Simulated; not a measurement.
A periodic structure is given below.

```
CELL_PARAMETERS angstrom
2.72821 0.00000 0.00000
0.00000 2.72821 0.00000
0.00000 0.00000 2.72821
ATOMIC_POSITIONS crystal
Ta 0.00000 0.00000 0.00000
```

Before looking at a picture, describe the arrangement of atoms.

The element is tantalum. The lattice is primitive cubic and the space group Pm-3m (No. 221). Structure type: simple cubic (α-Po type). The cell holds one atom. Each Ta atom is coordinated by six Ta in an octahedral arrangement at 2.73 Å. The bonds build a three-dimensional framework.

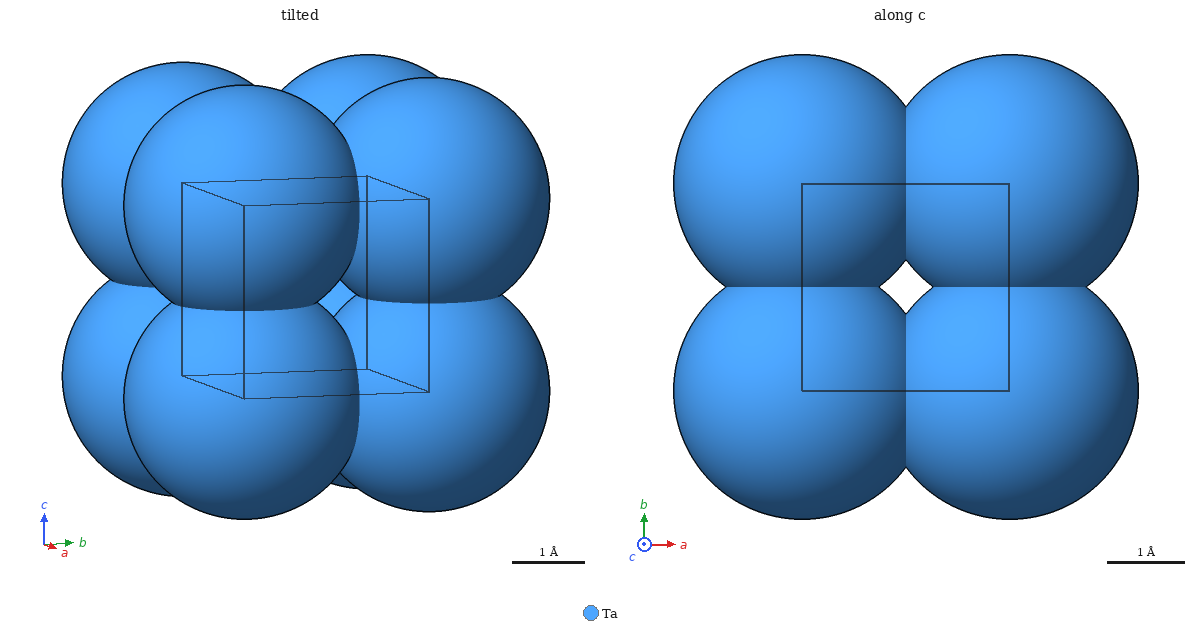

Space-filling representation of a periodic structure, projected slightly off an axis and along the c axis. The frame is the conventional unit cell; atoms at its boundary are shown with their periodic copies.

The model was built from a structure as deposited in the Crystallography Open Database, with elements exchanged, so it need not be a known form of the compound. This is the structure after a relaxation with DFT r2SCAN, scalar-relativistic, plane waves, PAW.

Cost: the r2SCAN cell relaxation behind this needed 7.5 s of wall time on one thread of AMD EPYC 9R45 (Zen 5), with a peak memory of 0.44 GiB. Launch command: `dft run input.yaml --threads 1 --pin off --max-ram 2560MiB --backend cpu --events-out ev --progress --plain --runs-dir out`. The host was shared, so the time is rough. The program was a development build.
